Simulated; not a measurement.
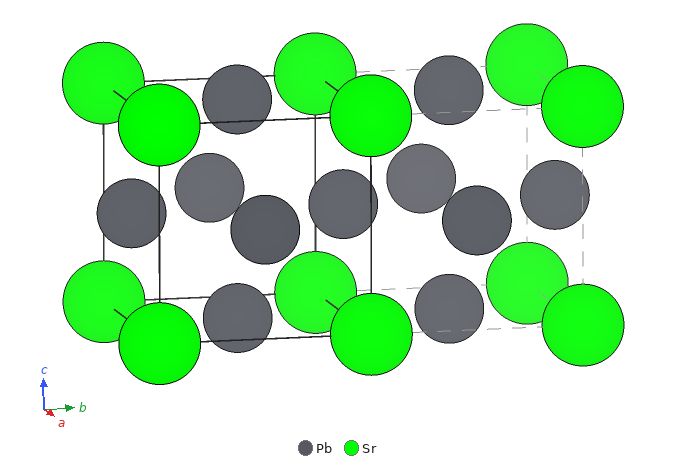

An orthographic spheres-only view of the structure, slightly off an axis. The solid box is one unit cell, and 1×2×1 cells are shown. Cell: a = 4.955 Å, b = 4.955 Å, c = 5.025 Å, α = 90.57°, β = 90.57°, γ = 90.57°.

- Chemical formula SrPb3.
- Strictly the space group is C2/m (No. 12, within 0.01 Å). It is a distorted form of a primitive cubic structure, space group Pm-3m (No. 221) within 0.25 Å: Cu₃Au (L1₂) type.
- With Z = 1, the cell contains 1 Sr, 3 Pb.

The structure was taken from a structure as deposited in the Crystallography Open Database. The cell was then strained or its atoms displaced on purpose. The program was used for an electronic-structure calculation on it.

The run behind this (4 atoms in its input) took 3.7 min of wall time on one thread of Arm Neoverse V1, with a peak memory of 1.1 GiB. The host was shared with other jobs. The program was a development build.
